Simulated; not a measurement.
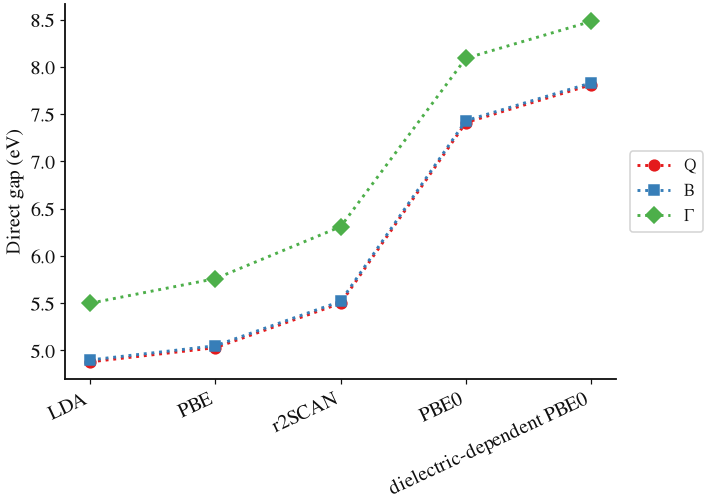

Direct gap at each named k point, by several methods on one cell of YOF, space group R-3m, 6 atoms in the primitive cell, relaxed with r2SCAN; a = 3.797 Å, c = 18.903 Å (hexagonal axes). All runs are without spin-orbit coupling and carry no moments. In reduced coordinates of the cell that was run, Q is (0.657, 0.343, 0) and B is (0.813, 0.5, 0.187).

**Does PBE0 open these direct gaps by one amount over PBE?**

The shifts are +2.38 eV at Q, +2.38 eV at B and +2.33 eV at Γ, and at points that aren't plotted +2.45 eV (L), +2.43 eV (F) and +2.39 eV (Z): over the named points that both runs hold, a spread of 0.12 eV on a mean of 2.39 eV, so one shift describes them well.

**How do the methods rank at Q?**

From low to high: LDA 4.88, PBE 5.03, r2SCAN 5.50, PBE0 7.41, dielectric-dependent PBE0 7.81 eV.

```
                   method  program  Q (eV)  B (eV)  Γ (eV)
                      LDA  unnamed    4.88    4.90    5.50
                      PBE  unnamed    5.03    5.05    5.76
                   r2SCAN  unnamed    5.50    5.52    6.31
                     PBE0  unnamed    7.41    7.43    8.09
dielectric-dependent PBE0  unnamed    7.81    7.83    8.48
```

Settings. LDA: built-in PAW set, 8×8×8 k mesh, 420 eV cutoff, fixed occupations. PBE: built-in PAW set, 8×8×8 k mesh, 420 eV cutoff, Fermi-Dirac smearing of 0.02 eV. r2SCAN: built-in PAW set, 8×8×8 k mesh, 500 eV cutoff, fixed occupations. PBE0: built-in PAW set, 4×4×4 k mesh, 420 eV cutoff, fixed occupations. dielectric-dependent PBE0: built-in PAW set, 4×4×4 k mesh, 420 eV cutoff, fixed occupations.

These are five of the 7 methods that were run on this cell. LDA, r2SCAN, PBE0 and dielectric-dependent PBE0: the PAW data sets were made with another functional. LDA, GGA and most meta-GGA functionals understate gaps. PBE0: the k mesh is coarse, so the values aren't converged, least of all with exact exchange. dielectric-dependent PBE0: the k mesh is coarse, so the values aren't converged. In reduced coordinates of the cell that was run, L is (0.5, 0, 0), F is (0.5, 0.5, 0) and Z is (0.5, 0.5, 0.5).

Time and hardware: 5 timed runs behind this (inputs of 6 atoms) took 3.9 s to 1.9 min of wall time each (median 7.9 s), on 2 threads of AMD EPYC 7R13 (Zen 3), plus one NVIDIA H100 GPU for 2 of the runs. Among them: LDA single point, 3.9 s on 2 threads; PBE band structure, 5 s on 2 threads; r2SCAN single point, 7.9 s on 2 threads; PBE0 single point, 71 s on one NVIDIA H100 GPU, with 2 threads. This isn't a like-for-like benchmark. The hosts were shared, and the program was a development build.
